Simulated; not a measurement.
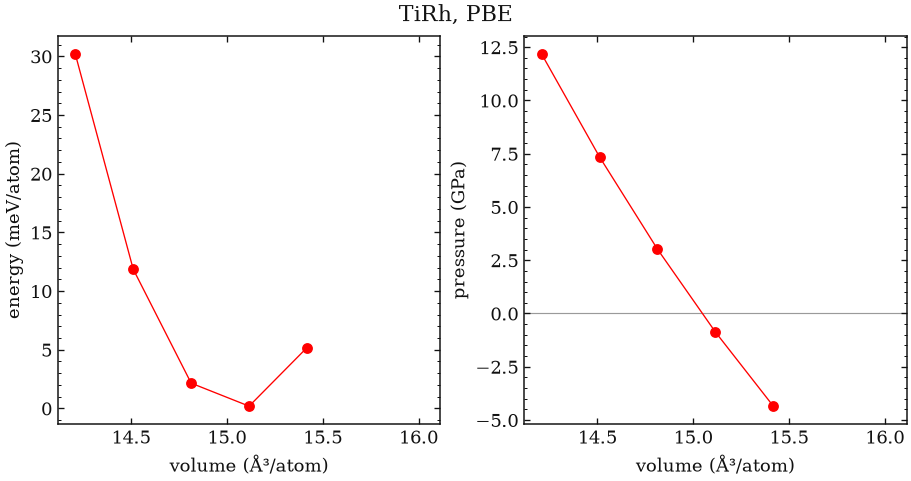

The plot gives the computed energy and pressure against volume for TiRh, space group Pm-3m (No. 221).

Starting cell:
```
CELL_PARAMETERS angstrom
3.11520 0.00000 0.00000
0.00000 3.11520 0.00000
0.00000 0.00000 3.11520
ATOMIC_POSITIONS crystal
Rh 0.00000 0.00000 0.00000
Ti 0.50000 0.50000 0.50000
```

How it was computed, with an electronic-structure code: plane-wave DFT, no spin polarisation; energies at scaled volumes of the given cell, shape and fractions fixed, counted from the fit's minimum, third-order Birch-Murnaghan fit. Level: PBE.

k mesh 9×9×9; occupations Fermi–Dirac; smearing width 0.05 eV; potentials built-in PAW; wave cutoff 420 eV; density cutoff 1680 eV.

The points at volume 15.72 Å³/atom and 16.02 Å³/atom are left out of the plot. What values does the calculation give there?

```json
{"volume (Å³/atom)": "15.72", "energy (meV/atom)": "16.38", "pressure (GPa)": "-7.48"}
{"volume (Å³/atom)": "16.02", "energy (meV/atom)": "33.18", "pressure (GPa)": "-10.27"}
```

The PBE equation of state behind this (2 atoms in its input) took 6.1 s of wall time on 2 threads of Arm Neoverse V2. The host was shared, so the time is rough. The program was a development build.
